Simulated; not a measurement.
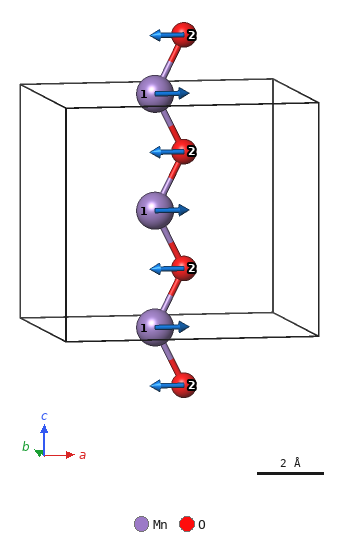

A relaxation of a wire of composition MnO. The starting structure is drawn; blue arrows show the displacements (the part carried along by the change of the cell is left out), magnified 3 times.

Style: ball-and-stick. Shown: the 2 repeat of the cell, with the vacuum cut short, slightly off an axis.

Case: zigzag chain of atoms.

The calculation used an electronic-structure code, DFT PBE, scalar-relativistic, plane waves, PAW.

Input file:
```yaml
crystal:
  lattice:
    - [9.9, 0.0, 0.0]
    - [0.0, 9.3, 0.0]
    - [0.0, 0.0, 3.5985559042]
  atoms:
    - { symbol: Mn, position: [0.4545636881, 0.5, 0.0], spin: 4.44 }
    - { symbol: O, position: [0.5454363119, 0.5, 0.5], spin: 0.5 }
basis:
  ecutwfc: 420
kpoints:
  mp_grid: { grid: [1, 1, 18] }
hamiltonian:
  xc: pbe
scf:
  occupations: { method: gaussian, width: 0.05 }
output:
  forces: true
  stress: true
  eigenvalues: true
  populations: true
  write_density: true
  write_potential: true
  elf: true
  volumetric_format: npy
magnetization:
  spin_polarized: true
relax:
  adjacent_minimum: "off"
  f_tol: 0.01
  max_steps: 45
  cell: { fix: [a, b, alpha, beta, gamma], stress_tol: 0.03 }
```

Command:
```bash
dft run input.yaml --threads 2 --pin off --max-ram 5120MiB --backend cpu --events-out ev --progress --plain --runs-dir out
```

Q: What happened in the run?

A: The energy falls by 0.898 eV per cell of the calculation in 6 accepted moves (8 points after the start). The largest force component goes from 2.9 to 0.00034 eV/Å. The line search rejected the trial step at point 6 of the run, counted from 0. The SCF was repeated once at an unchanged geometry on a basis and grid sized afresh for the cell, which shifted the energy by 0.3 meV per cell of the calculation at most. The largest moves relative to the structure's centre, 0.36 Å, are those of Mn1 and O2. By element the largest moves are Mn 0.36 Å, O 0.36 Å. Along the periodic axis the drawn cell goes c 7.197 → 7.223 Å (+0.4 %). Near-neighbour distances that change, for instance: Mn1–O2 2.012 → 1.814 Å. Bond angles that change, for instance: O2–Mn1–O2 126.9° → 169.0°, Mn1–O2–Mn1 126.9° → 169.0°.

The PBE cell relaxation behind this (2 atoms in its input) took 35 s on 2 threads of Intel Xeon 6975P-C (Granite Rapids), with a peak memory of 0.61 GiB. The host was shared with other jobs. The program was a development build.
